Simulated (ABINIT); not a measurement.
# Phonon bands calculation, with input and output: InAs (part 4 of 4)

Continued. System: InAs (F-43m, 2 atoms in the cell). Method: Kohn-Sham DFT of a periodic cell, PBE, PseudoDojo NC SR PBE v0.4.1 standard, no spin polarisation (ABINIT 10.8.3); cutoff 1034.03 eV, 4×4×4 k-mesh, fermi-dirac of 0.05 eV. The structure derives from an entry of the Crystallography Open Database. The settings are looser than a standard set-up, so the numbers are not reference values.

Geometry of the input (Å; fractional positions):
```
0.0000  3.0180  3.0180
3.0180  0.0000  3.0180
3.0180  3.0180  0.0000
In 0.0000  0.0000  0.0000
As 0.7500  0.7500  0.7500
```

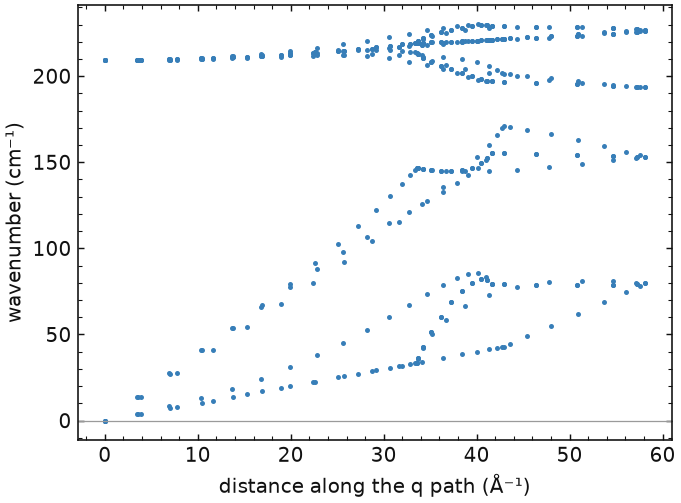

Fig. 1: Phonon frequencies along the path of the input (imaginary ones negative). The highest is 230 cm⁻¹; no branch is clearly imaginary on this path.

Results in brief

```tsv
quantity	value
outcome	converged
space group (tolerance 0.01 Å)	F-43m (216)
electrons treated	28
free energy	−4694.7708 eV
Fermi energy	4.270 eV
gap on the k-point mesh	none (metallic)
pressure	4.26 GPa
largest force (length of the vector)	under 0.001 eV/Å
hardware	1 thread of Arm Neoverse V1, 24 GiB of memory available, shared host
wall time	27 min
peak memory	0.38 GiB
```

The settings depart from the standard set-up of this series, which can bear on the numbers. Also noted for this run: chneut/=0 not allowed with q/=0 => chneut reset to 0 locally; asr/=0 not allowed with q/=0 => asr reset to 0 locally. Points of doubt noted for this run: k mesh coarse for metal response.
